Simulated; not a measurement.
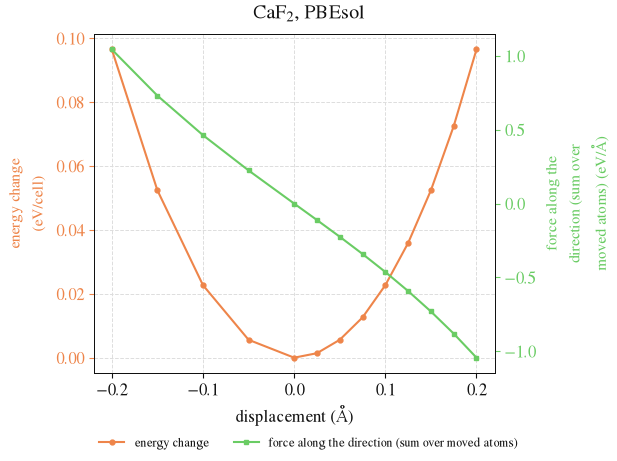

The figure shows the energy change and force along the direction (sum over moved atoms) against displacement for CaF₂, space group Fm-3m (No. 225).

Structure:
```yaml
crystal:
  lattice:
    - [0.00000, 2.71038, 2.71038]
    - [2.71038, 0.00000, 2.71038]
    - [2.71038, 2.71038, 0.00000]
  atoms:
    - { symbol: Ca, position: [0.00000, 0.00000, 0.00000] }
    - { symbol: F, position: [0.25000, 0.25000, 0.25000] }
    - { symbol: F, position: [0.75000, 0.75000, 0.75000] }
```

Method: all atoms of one element of a crystal moved along a line, all else fixed, by plane-wave density functional theory with PAW datasets, free energies less that of the undisturbed cell; scalar-relativistic. Level: PBEsol, no spin polarisation.

- wave cutoff: 420 eV
- k mesh: 8×8×8
- occupations: Gaussian
- smearing width: 0.05 eV
- k shift: (0, 0, 0) (mesh steps)
- start: relaxed
- moved element: Ca
- direction: (0.5774, −0.5774, −0.5774) (Cartesian unit vector)

The points at displacement −0.15, −0.05, 0.1 and 0.2 follow from computed ones by symmetry.

Is the starting structure at a minimum along this coordinate?

Yes: the energy rises on both sides of the starting structure, which is therefore a minimum along this path.

How does the force along the direction (sum over moved atoms) vary with displacement?

It falls from 1.04 eV/Å at displacement −0.200 Å to −1.04 eV/Å at 0.200 Å, and changes sign near 0.000 Å.

What does the calculation give for the harmonic force constant k (E = k x²/2 near the start)?

4.44 eV/Å².

Cost: 9 of the runs behind this (PBEsol single point; inputs of 3 atoms) took 0.42 to 1.4 s of wall time each (median 1 s), on one thread of AMD EPYC 9R45 (Zen 5). Launch command: `dft run input.yaml --threads 1 --pin off --max-ram 2560MiB --backend cpu --events-out ev --progress --plain --runs-dir out`. The hosts were shared, and the program was a development build.
